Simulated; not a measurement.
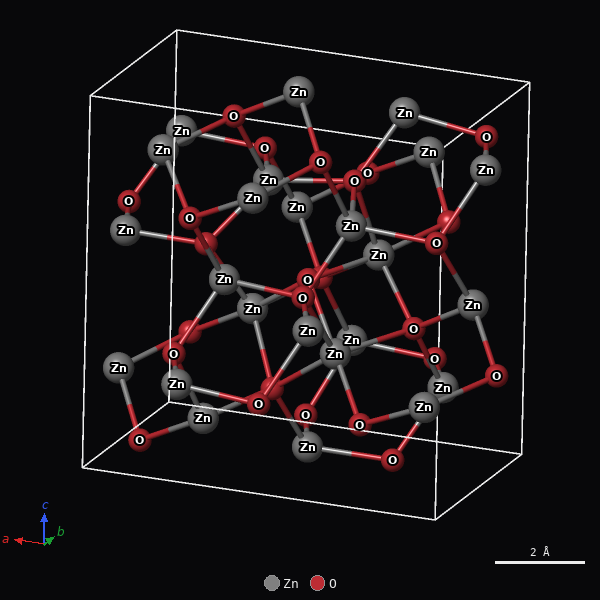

The crystal in a ball-and-stick representation, seen from a general direction. The supercell is outlined; an atom on or near a face, edge or corner is repeated at each equivalent position. The host is ZnO, in a cell of 48 sites, and the cell carries a charge of -1.

### Name the defect and give its surroundings.

An interstitial oxygen atom. It is bonded to three Zn in a trigonal pyramidal arrangement at about 2.0 Å.

Calculation details: DFT PBE, scalar-relativistic, plane waves, PAW; wavefunction cutoff 420 eV, k-grid 2×2×2, Gaussian smearing of 0.01 eV, collinear spins.

### Is the defect magnetic?

Yes, a net moment of 1.0 μB per cell in this solution.

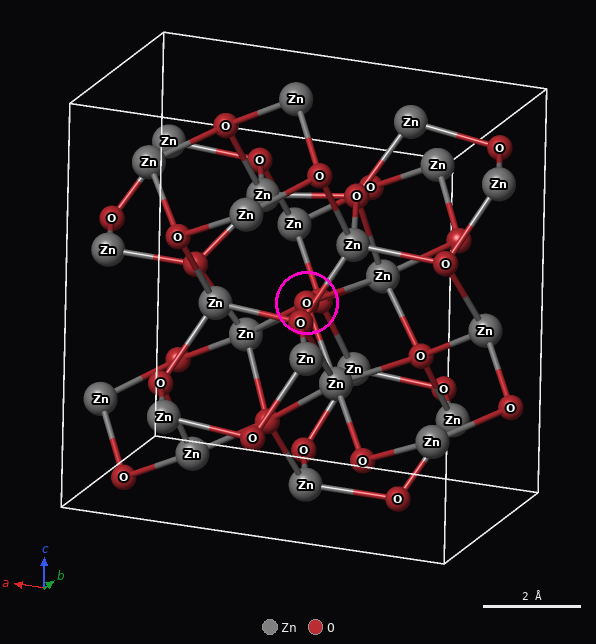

The same cell with a ring at the defect's site.

The atoms were relaxed in the host's cell with DFT PBE, scalar-relativistic, plane waves, PAW.

Timing: the PBE relaxation behind this (49 atoms in its input) took 5 min (wall time) on 4 threads of Arm Neoverse V1, with a peak memory of 3.1 GiB. The machine was shared, so the time is rough. The program was a development build.
